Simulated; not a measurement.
Al: several calculations on one system

**1. Scan**

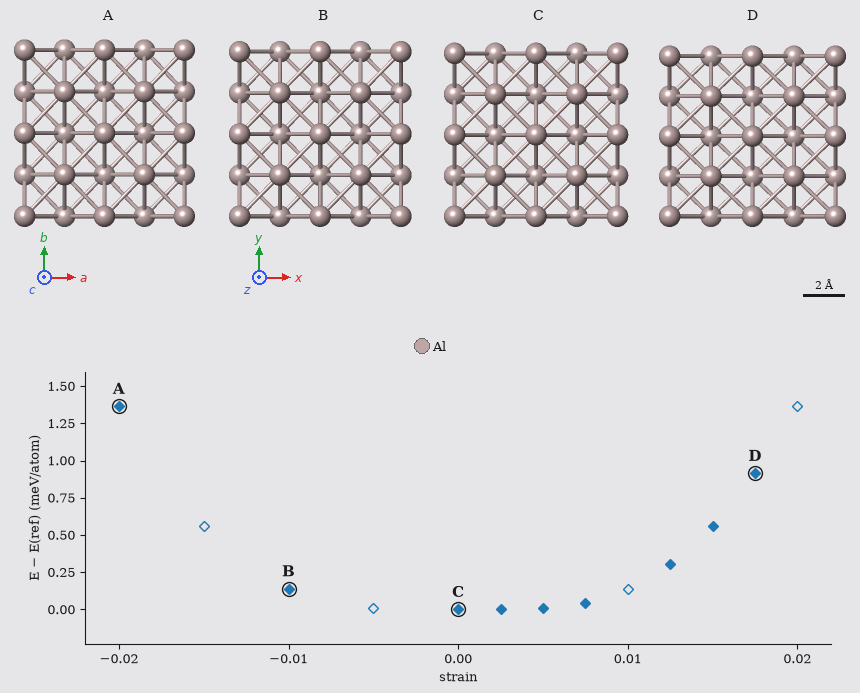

Energy scan for crystalline Al (Fm-3m), in which the cell is strained along x and oppositely along y, with the atoms kept at their fractional coordinates. x, y and z are the Cartesian axes of the input. The lettered frames are marked on the plot. Hollow markers are points alike by symmetry, not computed again. Style: ball-and-stick. Shown: the conventional cell (4 times the calculation's cell), repeated 2 × 2 × 2 with one cell outlined, along the c axis. Lengths and directions refer to the drawn axes.

These are results of an electronic-structure code, DFT PBE, scalar-relativistic, plane waves, PAW, not measurements. Settings: plane-wave cutoff 420 eV; k-point mesh 20 × 20 × 20; occupations gaussian; smearing width 0.15 eV; no spin polarisation. Energies (free energies at the smearing named) are counted from the cell as listed in its source, which wasn't relaxed.

What does the scan show?

Of the computed points the lowest is at the strain 0.00, 0.00 meV/atom. The end points stand at 1.36 meV/atom (−0.02) and 1.36 meV/atom (0.02). The distortion takes the space group from Fm-3m to Fmmm. At the strain −0.02 the cell of the drawing goes a 4.048 → 3.967 Å, b 4.048 → 4.129 Å.

**2. Scan**

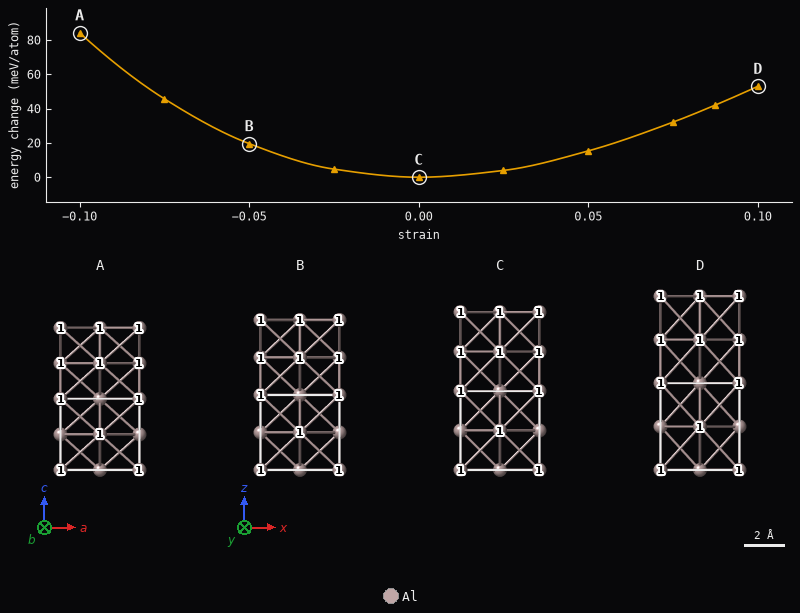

A scan of crystalline Al (Fm-3m): the cell is strained along z alone, with the atoms kept at their fractional coordinates. x, y and z are the Cartesian axes of the input. The lettered frames are marked on the plot. Style: ball-and-stick. Shown: the conventional cell (4 times the calculation's cell), repeated 1 × 2 × 2 with one cell outlined, along the b axis. Lengths and directions refer to the drawn axes.

Computed with DFT PBEsol+D3(BJ), scalar-relativistic, plane waves, PAW. (plane-wave cutoff 420 eV; k-point mesh 26 × 26 × 26; occupations gaussian; smearing width 0.15 eV; no spin polarisation). Energies (free energies at the smearing named) are counted from the relaxed crystal.

Q: What does the scan show?

A: Of the computed points the lowest is at the strain 0.00, 0.0 meV/atom. The distortion takes the space group from Fm-3m to I4/mmm. At the strain −0.10 the cell of the drawing goes c 3.963 → 3.566 Å.

**3. Energy map**

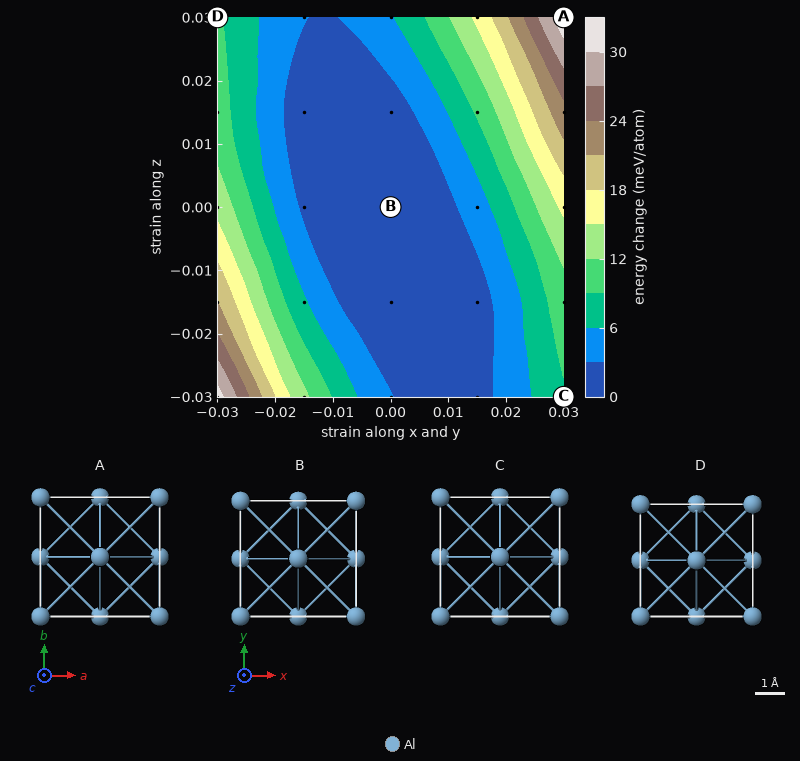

Solid Al (Fm-3m): the cell is strained equally along x and y and separately along z, with the atoms kept at their fractional coordinates. x, y and z are the Cartesian axes of the input. The map is interpolated between the computed points (dots). The lettered frames are marked on it. A ball-and-stick model of the conventional cell (4 times the calculation's cell), seen along the c axis. Lengths and directions refer to the drawn axes.

All numbers below come from an electronic-structure code, DFT PBE, scalar-relativistic, plane waves, PAW. Set-up: plane-wave cutoff 420 eV; k-point mesh 20 × 20 × 20; occupations gaussian; smearing width 0.15 eV; no spin polarisation. Energies (free energies at the smearing named) are counted from the cell as listed in its source, which wasn't relaxed.

> Where is the lowest point of the map, and what else does it tell?

In pairs of (strain along x and y; strain along z): the lowest computed point lies at (0.000, 0.000) (0.0 meV/atom), the highest at (0.030, 0.030) (32.0 meV/atom). The valley is tilted: raising the in-plane strain is made harder by raising the strain along z. Over the ranges scanned the energy rises more along the first axis, the in-plane strain. The pressure runs from −5.8 GPa at (0.030, 0.030) to 8.0 GPa at (−0.030, −0.030). The frames lie at A (0.030, 0.030): 32.0 meV/atom, B (0.000, 0.000): 0.0 meV/atom, C (0.030, −0.030): 8.6 meV/atom, D (−0.030, 0.030): 9.4 meV/atom.

Wall-clock times, where recorded: PBE single point (33 runs), 1.1 to 5.4 s each on one thread of Intel Xeon Platinum 8488C (Sapphire Rapids); PBEsol+D3(BJ) single point (10 runs), 1.9 to 4.9 s each on one thread of Intel Xeon 6975P-C (Granite Rapids). Launch command: `dft run input.yaml --threads 1 --pin off --max-ram 2560MiB --backend cpu --events-out ev --progress --plain --runs-dir out`. The times give a sense of scale, and aren't a controlled comparison. The hosts were shared, so the times are rough. The program was a development build.
